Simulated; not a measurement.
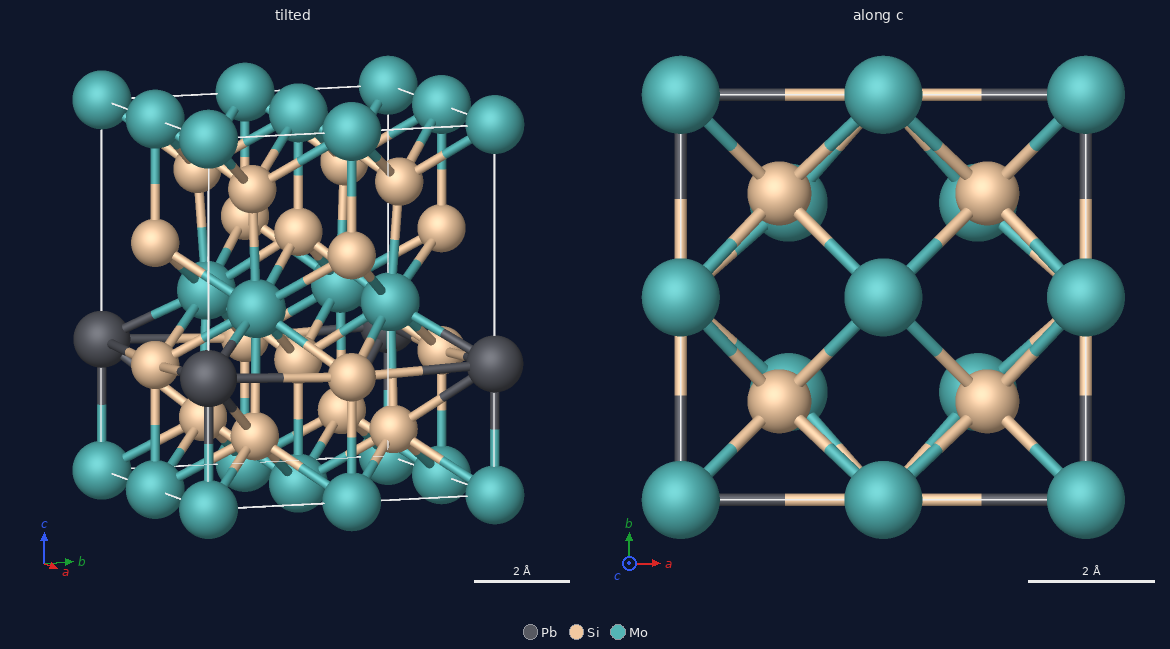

Figure: ball-and-stick view slightly off an axis and along the c axis. One conventional unit cell is framed, with atoms on its boundary repeated. Cell: a = 6.434 Å, b = 6.434 Å, c = 7.873 Å, α = 90.00°, β = 90.00°, γ = 90.00°.

- It has the composition Si14Mo8Pb.
- Space group: P4mm (No. 99). Lattice: primitive tetragonal.
- The cell comprises 1 formula unit: 14 Si, 8 Mo, 1 Pb.

It goes back to a structure as deposited in the Crystallography Open Database, repeated into a supercell with a point defect put in. The atoms were relaxed in a fixed cell with DFT PBE, scalar-relativistic, plane waves, PAW.

The PBE relaxation behind this (23 atoms in its input) needed 52 s on 4 threads of AMD EPYC 7R43 (Zen 3), with a peak memory of 1.1 GiB. The host was shared, and the program was a development build.
